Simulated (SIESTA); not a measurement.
System: InAg₃, space group Pm-3m (No. 221).

The given structure:
```cif
data_structure
_symmetry_space_group_name_H-M 'P 1'
_symmetry_Int_Tables_number 1
_cell_length_a 4.1440
_cell_length_b 4.1440
_cell_length_c 4.1440
_cell_angle_alpha 90.000
_cell_angle_beta 90.000
_cell_angle_gamma 90.000
_cell_volume 71.16
loop_
_atom_site_label
_atom_site_type_symbol
_atom_site_fract_x
_atom_site_fract_y
_atom_site_fract_z
_atom_site_occupancy
In1 In 0.00000 0.00000 0.00000 1
Ag1 Ag 0.50000 0.50000 0.00000 1
Ag2 Ag 0.50000 0.00000 0.50000 1
Ag3 Ag 0.00000 0.50000 0.50000 1
```

Calculation (SIESTA 5.4.2): DFT in numerical atomic orbitals with pseudopotentials, no spin polarisation; energies at scaled volumes of the given cell, shape and fractions fixed, counted from the fit's minimum, third-order Birch-Murnaghan fit. Level: PBEsol.

k mesh 7×7×7; occupations Fermi–Dirac; smearing width 0.05 eV; potentials PseudoDojo 0.4 standard, converted to PSML, two zetas on semicore shells; program settings basis DZP, mesh cutoff 800 Ry.

What does the calculation give for the energy and pressure against volume? The volume takes the values 16.72, 17.08, 17.44, 17.79, 18.15, 18.50, 18.86 Å³/atom.

A third-order Birch–Murnaghan fit gives V0 = 17.92 Å³/atom, B0 = 112 GPa and B′ = 5.0. The energy is 32.22 meV/atom at volume 16.72 Å³/atom and 15.29 meV/atom at 18.86 Å³/atom; the lowest computed point is at volume 17.79 Å³/atom (0.31 meV/atom), in a single well. The pressure falls from 9.16 GPa at volume 16.72 Å³/atom to −4.89 GPa at 18.86 Å³/atom, and changes sign near 17.93 Å³/atom.

```tsv
volume (Å³/atom)	energy (meV/atom)	pressure (GPa)
16.72	32.22	9.16
17.08	15.32	6.10
17.44	4.94	3.31
17.79	0.31	0.88
18.15	0.91	-1.38
18.50	6.16	-3.27
18.86	15.29	-4.89
```

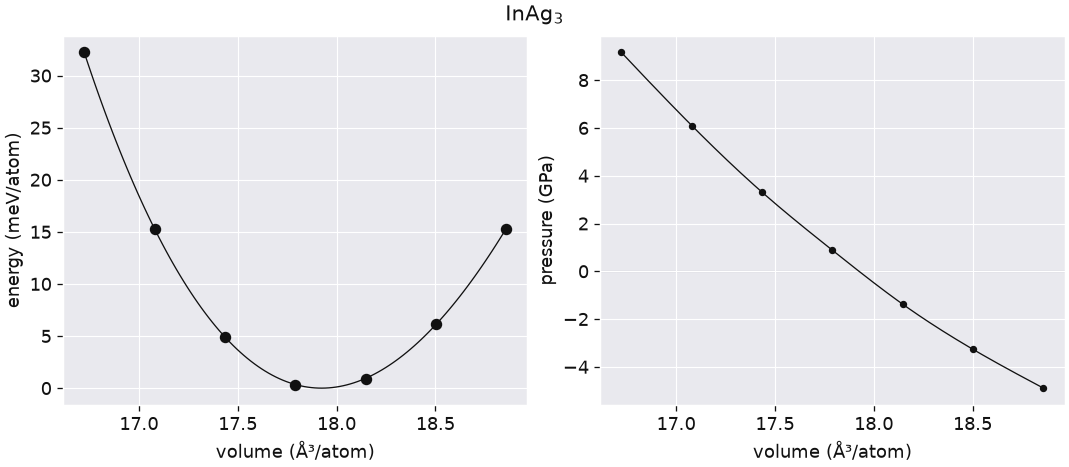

Keep in mind: mulliken charges of long orbitals; short basis over semicore shells.

Run time: the PBEsol equation of state behind this (4 atoms in its input) took 13 min of wall time on one thread of Intel Xeon 6975P-C (Granite Rapids). The host was shared with other jobs, which can slow a run.
